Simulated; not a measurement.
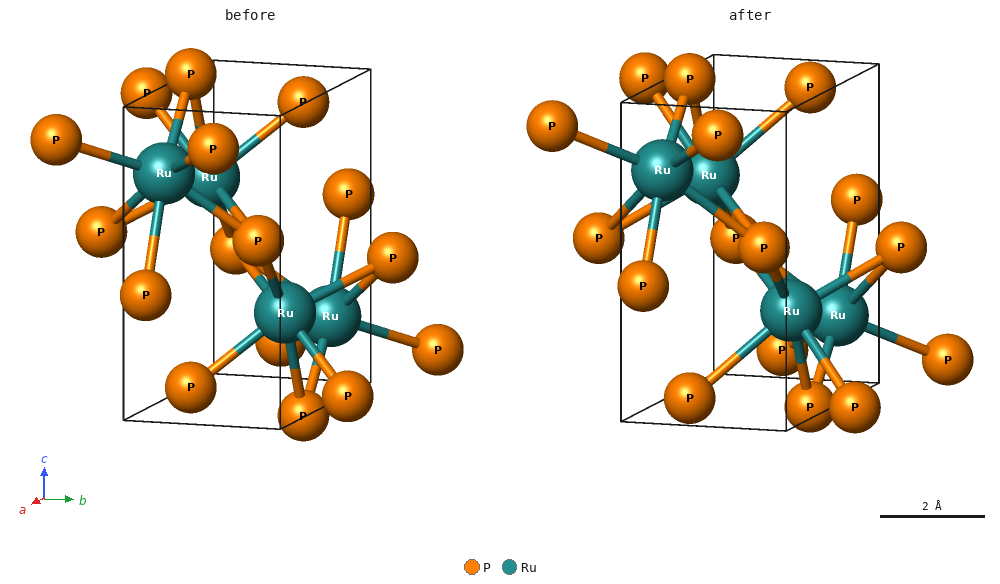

Left: a crystal of PRu (set up in Pnma) in its unrelaxed database cell. Right: the same structure after one change, at the same scale. A ball-and-stick model of the cell of the calculation, seen slightly off an axis.

These are results of DFT PBE, scalar-relativistic, plane waves, PAW, not measurements. (plane-wave cutoff 420 eV; k-point mesh 6 × 12 × 6; occupations gaussian; smearing width 0.1 eV; no spin polarisation)

### Which change leads from the left to the right?

The cell is strained by +5.3 % along b, +2.8 % along a, +1.8 % along c (volume +10.2 %) and atoms are displaced by up to 0.20 Å (root mean square over those that move 0.15 Å) relative to the cell. No relaxation follows.

### And its effect?

The energy rises by 193 meV per atom. The pressure goes from 2.9 to −11.7 GPa. The principal stresses (compression positive) are −6.6 GPa along c, −9.7 GPa along a, −18.8 GPa along b. The largest forces, 2.4 eV/Å, act on 4 P atoms of the calculation's cell. The forces mostly point back along the displacements (cosine −0.80). Among the bonded contacts that change: P–Ru 2.328 → 2.602 Å, P–Ru 2.471 → 2.376 Å, P–Ru 2.343 → 2.258 Å, P–Ru 2.550 → 2.594 Å. The space group stays Pnma (No. 62).

Of two timed runs behind this (PBE single point; inputs of 8 atoms), the shorter took 24 s of wall time and the longer 40 s, on one thread of Intel Xeon Platinum 8488C (Sapphire Rapids). Launch command: `dft run input.yaml --threads 1 --pin off --max-ram 2560MiB --backend cpu --events-out ev --progress --plain --runs-dir out`. The hosts were shared with other jobs. The program was a development build.
